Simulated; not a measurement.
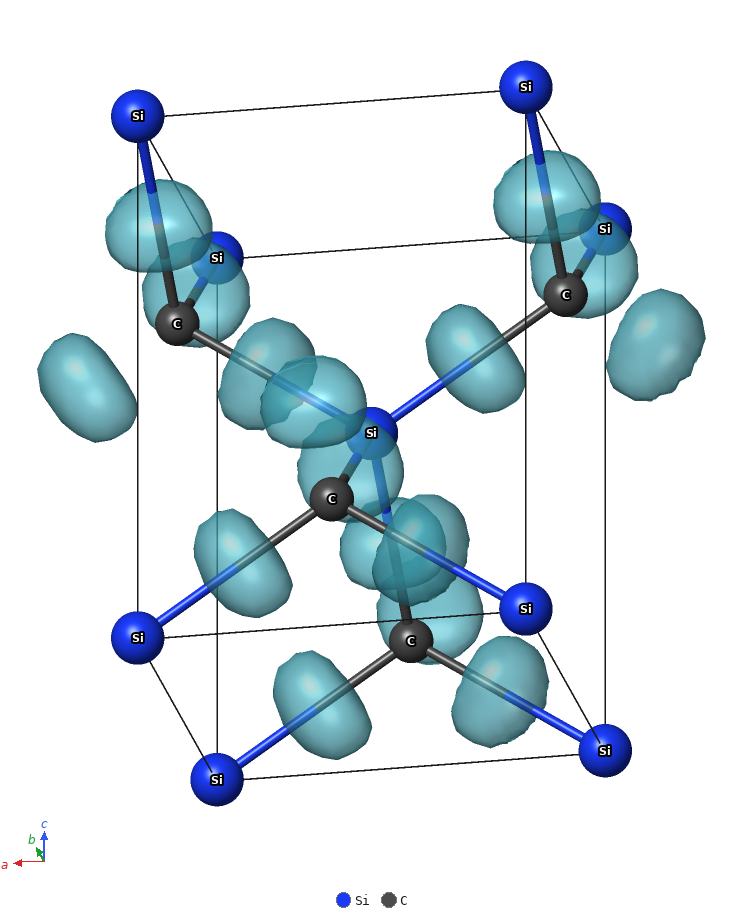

*SiC. Isosurface of the ELF at 0.85 (cyan), seen at an oblique angle. Core shells and regions of very low density are left out. Sticks mark near contacts.*

Space group Imm2; changed on purpose from its base cell (mode 6 frozen in at -0.036 Å, equal normal strain along x, y and z +0.0083); not relaxed (largest force 0.9 eV/Å); computed pressure about −5 GPa in this cell.

Level of theory: DFT PBEsol, scalar-relativistic, plane waves, PAW.

```
CELL_PARAMETERS angstrom
2.19647 0.00000 -2.19647
-2.19647 0.00000 -2.19647
0.00000 4.39294 0.00000
ATOMIC_POSITIONS crystal
Si 0.50000 0.50000 0.50353
Si 0.00000 0.00000 0.00353
C 0.50000 0.00000 0.24174
C 0.00000 0.50000 0.74174
```

Identify the bonds, lone pairs and shells in this picture.

The ELF exceeds this value in eight regions between bonded C–Si atoms (shared pairs), counted in one cell of 4 atoms. Any copies at cell faces, edges or corners count once. Profiles from the grid: Si–C (1.87 Å): the ELF peaks at about 0.95 between the atoms; localised, covalent bonding. Si–C (1.93 Å): the ELF peaks at about 0.95 between the atoms (localised, covalent bonding).

Metal or insulator at this level of theory?

It is gapped, with a Kohn–Sham gap of 1.0 eV at the computed k-points, an upper bound to the gap of this method.

Timing: the PBEsol single point behind this (2 atoms in its input) took 5.4 s of wall time on one thread of Intel Xeon Platinum 8259CL (Skylake/Cascade Lake), with a peak memory of 0.4 GiB. Command: `dft run input.yaml --threads 1 --pin off --max-ram 2048MiB --backend cpu --events-out ev --progress --plain --runs-dir out`. The host was shared, so the time is rough. The program was a development build.
